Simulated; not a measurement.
# From PbO₂ to SnO₂

System: PbO₂ (6 atoms in the cell).
Method of run A: DFT PBE, scalar-relativistic, plane waves, PAW, no spin polarisation.
System of run B: SnO₂ (Pnnm, 6 atoms in the cell).

On run A: The structure was made by swapping elements on the sites of another compound; it need not be a known phase. On run B: The structure derives from a Materials Project entry. Text and figures count atoms from 1; the logs count them from 0 in places.

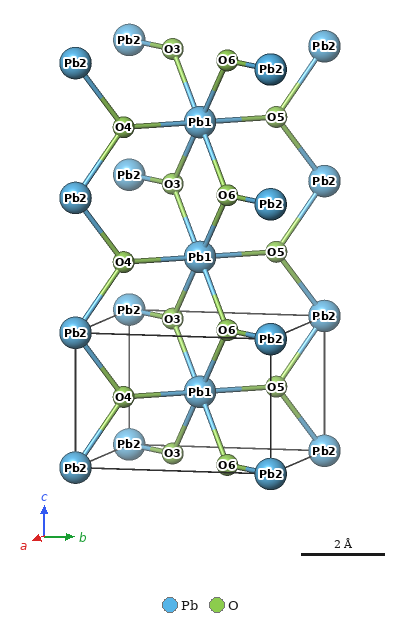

**Figure 1.** The structure as given in the input (ball-and-stick view of the cell of the calculation, repeated 1 × 1 × 3, seen slightly off an axis; atoms are numbered from 1 in the order of the input). Near neighbours in the crystal (not all of them lie inside the picture): Pb has 6 O at 2.12 to 2.13 Å; O has 3 Pb at 2.12 to 2.13 Å.

### Input, run A
```yaml
crystal:
  lattice:
    - [4.9044779246, 0.0, 0.0]
    - [0.0, 4.9063577697, 0.0]
    - [0.0, 0.0, 3.2904711]
  atoms:
    - { symbol: Pb, position: [0.5, 0.5, 0.5] }
    - { symbol: Pb, position: [0.0, 0.0, 0.0] }
    - { symbol: O, position: [0.3064962479, 0.3066616294, 0.0] }
    - { symbol: O, position: [0.8064962479, 0.1933383706, 0.5] }
    - { symbol: O, position: [0.1935037521, 0.8066616294, 0.5] }
    - { symbol: O, position: [0.6935037521, 0.6933383706, 0.0] }
basis:
  ecutwfc: 420
kpoints:
  mp_grid: { grid: [4, 4, 6] }
hamiltonian:
  xc: pbe
scf:
  occupations: { method: gaussian, width: 0.1 }
output:
  forces: true
  stress: true
  eigenvalues: true
```

Launched with:
```bash
dft run input.yaml --threads 2 --pin off --max-ram 5120MiB --backend cpu --events-out ev --progress --plain --runs-dir out
```

Hardware: 2 threads of Arm Neoverse V2, 24 GiB of memory available, shared host.

### Output, shortened to warnings, some set-up lines, iterations and results (run A)
```
Basis set: ecut = 420 eV, 1535 PW (Γ), exchange–correlation on 72×72×48 points (8 copies of the dense FFT grid, shifted against one another)
Symmetry: 8 space group operations
k-points: 36 of 96
Initial density: superposition of atomic densities (neutral atoms: chi_scale 0, normalization atom), corrected by the library's trained network
[...]
SCF iter   1: F=—  HF=-26076.940592 eV  |F-HF|=—  |Δ(HF+E_count)|=         —  Δρ=2.59e-3  dr2=3.69e-3  ethr=1.77e-3  ⟨swp⟩=7.1  Hψ=5736  notcnv=0  defer=2
SCF iter   2: F=—  HF=-26076.939991 eV  |F-HF|=—  |Δ(HF+E_count)|=   6.02e-4  Δρ=1.27e-3  dr2=6.20e-4  ethr=7.10e-6  ⟨swp⟩=2.6  Hψ=2333  notcnv=0  defer=4
SCF iter   3: F=—  HF=-26076.940255 eV  |F-HF|=—  |Δ(HF+E_count)|=   2.64e-4  Δρ=5.80e-4  dr2=2.10e-4  ethr=1.19e-6  ⟨swp⟩=2.3  Hψ=1498  notcnv=0
SCF iter   4: F=—  HF=-26076.940386 eV  |F-HF|=—  |Δ(HF+E_count)|=   1.31e-4  Δρ=9.18e-5  dr2=5.62e-6  ethr=4.05e-7  ⟨swp⟩=2.4  Hψ=1930  notcnv=0
SCF iter   5: F=—  HF=-26076.940291 eV  |F-HF|=—  |Δ(HF+E_count)|=   9.47e-5  Δρ=1.82e-5  dr2=2.73e-7  ethr=1.08e-8  ⟨swp⟩=2.5  Hψ=2083  notcnv=0
SCF iter   6: F=-26076.940292 eV  HF=-26076.940292 eV  |F-HF|=6.82e-9  |Δ(HF+E_count)|=   2.86e-7  Δρ=4.05e-6  dr2=1.41e-8  ethr=1.92e-10  ⟨swp⟩=10.4  Hψ=6023  notcnv=0
SCF 1 converged in 6 iterations: F = -26076.940292 eV  dr2 = 1.41e-8
SCF converged after 6 iterations
Free energy (F): -26076.940292 eV
Harris-Foulkes:  -26076.940292 eV  (|F-HF|=6.82e-9)
Internal energy: -26076.938981 eV  (E = F + TS)
E sigma→0 (E₀):  -26076.939636 eV
Entropy (-TS):   -0.001311 eV (-0.219 meV/atom)
Fermi energy:    8.960724 eV
--- Per-component energies (eV) ---
  E_band       = -35.418089
  E_kinetic    = 1292.698323
  E_local      = -3319.127555  (includes V_loc(G=0)·N_el)
  E_nonlocal   = 906.514790
  E_hartree    = 1287.148713
  E_xc         = -728.553241
  E_vxc        = -632.963309  (∫ρ·V_xc dr)
  E_paw        = -21472.342575  (= ΣΔE_a)
  E_vpaw       = -856.847670  (= ΣTr[D̂ρ^β])
  E_aug_tail   = 0.009914  (compensation charges beyond the density's cutoff)
  E_ewald      = -4043.287349
  E_smearing   = -0.001311  (= −TS)
  E_closure    = -0.000000  (closes the sum)
  Σ components = -26076.940292   (vs F -26076.940292, Δ=0.00e0)
--- Forces (eV/Å), atoms counted from 1 ---
  atom   1  Pb     0.00000000     0.00000000     0.00000000
  atom   2  Pb     0.00000000    -0.00000000     0.00000000
  atom   3  O     -0.15237426    -0.15144107     0.00000000
  atom   4  O     -0.15237426     0.15144107     0.00000000
  atom   5  O      0.15237426    -0.15144107     0.00000000
  atom   6  O      0.15237426     0.15144107     0.00000000
  max |Σ_I F_I| component: 0.00e0 eV/Å
--- Stress (GPa, compression-positive) ---
       16.771646       0.000000       0.000000
        0.000000      16.764173       0.000000
        0.000000       0.000000      24.399140
  P = ⅓ Tr σ = 19.3117 GPa (193.117 kbar)
```

The input of run B differs as follows (lines with − go, lines with + come):
```diff
-    - [4.9044779246, 0.0, 0.0]
-    - [0.0, 4.9063577697, 0.0]
-    - [0.0, 0.0, 3.2904711]
+    - [4.788004, 0.0, 0.0]
+    - [0.0, 4.866582, 0.0]
+    - [0.0, 0.0, 3.240898]
-    - { symbol: Pb, position: [0.5, 0.5, 0.5] }
-    - { symbol: Pb, position: [0.0, 0.0, 0.0] }
-    - { symbol: O, position: [0.3064962479, 0.3066616294, 0.0] }
-    - { symbol: O, position: [0.8064962479, 0.1933383706, 0.5] }
-    - { symbol: O, position: [0.1935037521, 0.8066616294, 0.5] }
-    - { symbol: O, position: [0.6935037521, 0.6933383706, 0.0] }
+    - { symbol: Sn, position: [0.5, 0.5, 0.5] }
+    - { symbol: Sn, position: [0.0, 0.0, 0.0] }
+    - { symbol: O, position: [0.291855, 0.321042, 0.0] }
+    - { symbol: O, position: [0.791855, 0.178958, 0.5] }
+    - { symbol: O, position: [0.208145, 0.821042, 0.5] }
+    - { symbol: O, position: [0.708145, 0.678958, 0.0] }
```

How does run B compare with run A?

The total energies belong to different systems, so their difference says nothing on which is more stable or more accurate. The gap on the mesh goes from 0.16 to 0.81 eV. The pressure goes from 19.31 to −0.56 GPa. The largest force goes from 0.215 to 0.071 eV/Å. The volume per atom goes from 13.20 to 12.59 Å³. The number of SCF iterations is the same. The plane waves at Γ go from 1535 to 1479.

### Output, shortened to warnings, some set-up lines, iterations and results (run B)
```
Basis set: ecut = 420 eV, 1479 PW (Γ), exchange–correlation on 72×72×48 points (8 copies of the dense FFT grid, shifted against one another)
Symmetry: 8 space group operations
k-points: 36 of 96
Initial density: superposition of atomic densities (neutral atoms: chi_scale 0, normalization atom), corrected by the library's trained network
[...]
SCF iter   1: F=—  HF=-14317.952142 eV  |F-HF|=—  |Δ(HF+E_count)|=         —  Δρ=1.35e-3  dr2=6.13e-4  ethr=1.77e-3  ⟨swp⟩=5.8  Hψ=4994  notcnv=0  defer=1
SCF iter   2: F=—  HF=-14317.954188 eV  |F-HF|=—  |Δ(HF+E_count)|=   2.05e-3  Δρ=6.40e-4  dr2=1.23e-4  ethr=1.18e-6  ⟨swp⟩=2.1  Hψ=2385  notcnv=0  defer=3
SCF iter   3: F=—  HF=-14317.954448 eV  |F-HF|=—  |Δ(HF+E_count)|=   2.60e-4  Δρ=2.63e-4  dr2=3.33e-5  ethr=2.36e-7  ⟨swp⟩=2.9  Hψ=2130  notcnv=0
SCF iter   4: F=—  HF=-14317.954497 eV  |F-HF|=—  |Δ(HF+E_count)|=   4.83e-5  Δρ=4.58e-5  dr2=1.40e-6  ethr=6.40e-8  ⟨swp⟩=2.0  Hψ=1529  notcnv=0
SCF iter   5: F=-14317.954499 eV  HF=-14317.954498 eV  |F-HF|=9.97e-8  |Δ(HF+E_count)|=   1.79e-6  Δρ=1.41e-5  dr2=9.72e-8  ethr=2.69e-9  ⟨swp⟩=3.0  Hψ=2053  notcnv=0
SCF iter   6: F=-14317.954499 eV  HF=-14317.954499 eV  |F-HF|=8.54e-9  |Δ(HF+E_count)|=   1.22e-7  Δρ=4.48e-6  dr2=9.85e-9  ethr=1.87e-10  ⟨swp⟩=5.4  Hψ=4510  notcnv=0
SCF 1 converged in 6 iterations: F = -14317.954499 eV  dr2 = 9.85e-9
SCF converged after 6 iterations
Free energy (F): -14317.954499 eV
Harris-Foulkes:  -14317.954499 eV  (|F-HF|=8.54e-9)
Internal energy: -14317.954499 eV  (E = F + TS)
E sigma→0 (E₀):  -14317.954499 eV
Fermi energy:    9.036913 eV
--- Per-component energies (eV) ---
  E_band       = -154.912805
  E_kinetic    = 1077.548002
  E_local      = -2955.267529  (includes V_loc(G=0)·N_el)
  E_nonlocal   = 133.756041
  E_hartree    = 1519.787307
  E_xc         = -1053.172468
  E_vxc        = -561.552343  (∫ρ·V_xc dr)
  E_paw        = -8928.152675  (= ΣΔE_a)
  E_vpaw       = -888.982439  (= ΣTr[D̂ρ^β])
  E_aug_tail   = 0.009899  (compensation charges beyond the density's cutoff)
  E_ewald      = -4112.463075
  E_smearing   = -0.000000  (= −TS)
  E_closure    = -0.000000  (closes the sum)
  Σ components = -14317.954499   (vs F -14317.954499, Δ=0.00e0)
--- Forces (eV/Å), atoms counted from 1 ---
  atom   1  Sn     0.00000000     0.00000000     0.00000000
  atom   2  Sn    -0.00000000     0.00000000     0.00000000
  atom   3  O      0.05971834    -0.03822268     0.00000000
  atom   4  O      0.05971834     0.03822268     0.00000000
  atom   5  O     -0.05971834    -0.03822268     0.00000000
  atom   6  O     -0.05971834     0.03822268     0.00000000
  max |Σ_I F_I| component: 1.39e-17 eV/Å
--- Stress (GPa, compression-positive) ---
       -0.352099       0.000000       0.000000
        0.000000      -0.537912       0.000000
        0.000000       0.000000      -0.780695
  P = ⅓ Tr σ = -0.5569 GPa (-5.569 kbar)
```

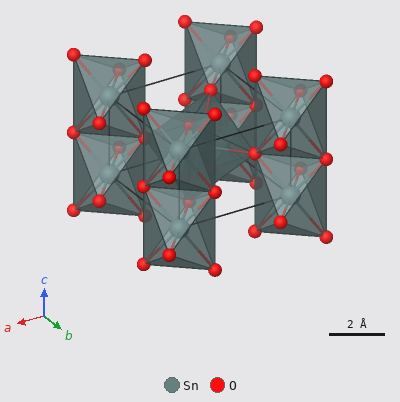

**Figure 2.** The input structure of run B (polyhedral view of the cell of the calculation, seen at an oblique angle; polyhedra are completed across the faces of the cell).

### The two runs side by side

| quantity | run A | run B |
| --- | --- | --- |
| outcome | converged | converged |
| free energy per atom (eV) | −4346.1567 | −2386.3257 |
| gap on the mesh (eV) | 0.16 | 0.81 |
| pressure (GPa) | 19.31 | −0.56 |
| volume per atom (Å³) | 13.20 | 12.59 |
| largest force (eV/Å) | 0.215 | 0.071 |
| SCF iterations | 6 | 6 |
| irreducible k-points | 36 | 36 |
| plane waves at Γ | 1535 | 1479 |
| wall time (shared host) | 2.1 s | 2.1 s |

For run A: Spin–orbit coupling is left out, which matters for Pb. The cell is under a pressure of 19.3 GPa at this level, so it is not at its volume of zero pressure.
